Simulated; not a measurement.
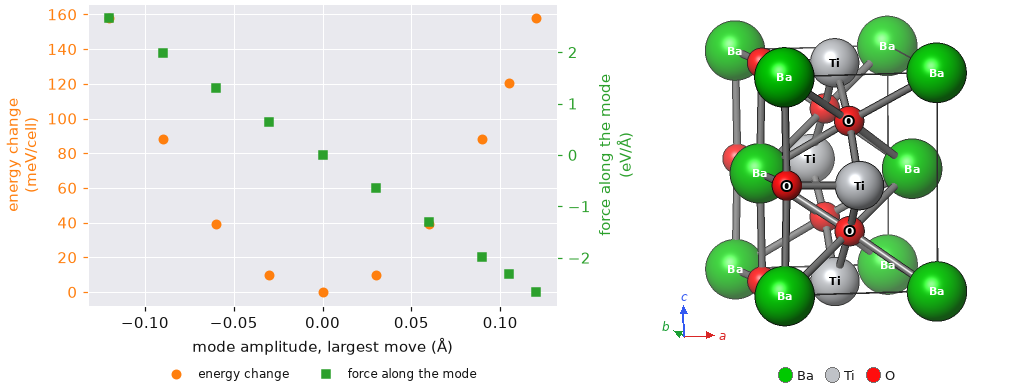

Figure. Energy change and force along the mode against mode amplitude for BaTiO₃, space group Amm2 (No. 38). The cell is drawn beside the plot.

The energy rises on both sides of the starting structure, which is therefore the lowest of these points. The energy change is 157.8 meV/cell at mode amplitude −0.120 Å and 158.0 meV/cell at 0.120 Å; the lowest computed point is at mode amplitude 0.000 Å (0.0 meV/cell). The force along the mode falls from 2.67 eV/Å at mode amplitude −0.120 Å to −2.67 eV/Å at 0.120 Å, and changes sign near 0.000 Å. The harmonic force constant k (E = k x²/2 near the start) is 21.6 eV/Å². The phonon wavenumber is 293 cm⁻¹.

Computed with an electronic-structure code: a normal mode of the cell frozen into a crystal at growing amplitude, by plane-wave density functional theory with PAW datasets, free energies less that of the undisturbed cell; scalar-relativistic. Level: r2SCAN+U, no spin polarisation.

- wave cutoff: 500 eV
- k mesh: 6×4×4
- occupations: Gaussian
- smearing width: 0.05 eV
- k shift: (0, 0, 0) (mesh steps)
- start: relaxed

The given structure:
```xyz
10
Lattice="0.0000 -2.8425 -2.8480 -3.9951 2.8425 -2.8480 3.9951 2.8425 -2.8480" Properties=species:S:1:pos:R:3 pbc="T T T"
Ba    0.0000    2.8425   -8.5189
Ba    0.0000    0.0000   -5.6709
Ti   -1.9976    2.8425   -5.6187
Ti    1.9976    2.8425   -5.6187
O     0.0000    2.8425   -5.7261
O     0.0000    0.0000   -2.8781
O    -1.9976    1.4421   -4.3189
O     1.9976    1.4421   -4.3189
O     1.9976    1.4004   -1.4709
O    -1.9976    1.4004   -1.4709
```

Displacement pattern for amplitude 1 (x, y, z for each atom, in the order of the cell):
| atom | x | y | z |
| --- | --- | --- | --- |
| Ba1 | 0.00 | 0.00 | 0.00 |
| Ba2 | 0.00 | 0.00 | 0.00 |
| Ti3 | 0.00 | 0.01 | 0.00 |
| Ti4 | 0.00 | 0.01 | 0.00 |
| O5 | 0.00 | 1.00 | 0.00 |
| O6 | 0.00 | 1.00 | 0.00 |
| O7 | 0.00 | −0.53 | −0.53 |
| O8 | 0.00 | −0.53 | −0.53 |
| O9 | 0.00 | −0.54 | 0.54 |
| O10 | 0.00 | −0.54 | 0.54 |

Time and hardware: 10 of the runs behind this (r2SCAN+U single point; inputs of 10 atoms) took 12 to 15 s of wall time each (median 13 s), on 2 threads of AMD EPYC 9R45 (Zen 5). Launch command: `dft run input.yaml --threads 2 --pin off --max-ram 5120MiB --backend cpu --events-out ev --progress --plain --runs-dir out`. The hosts were shared, and the program was a development build.
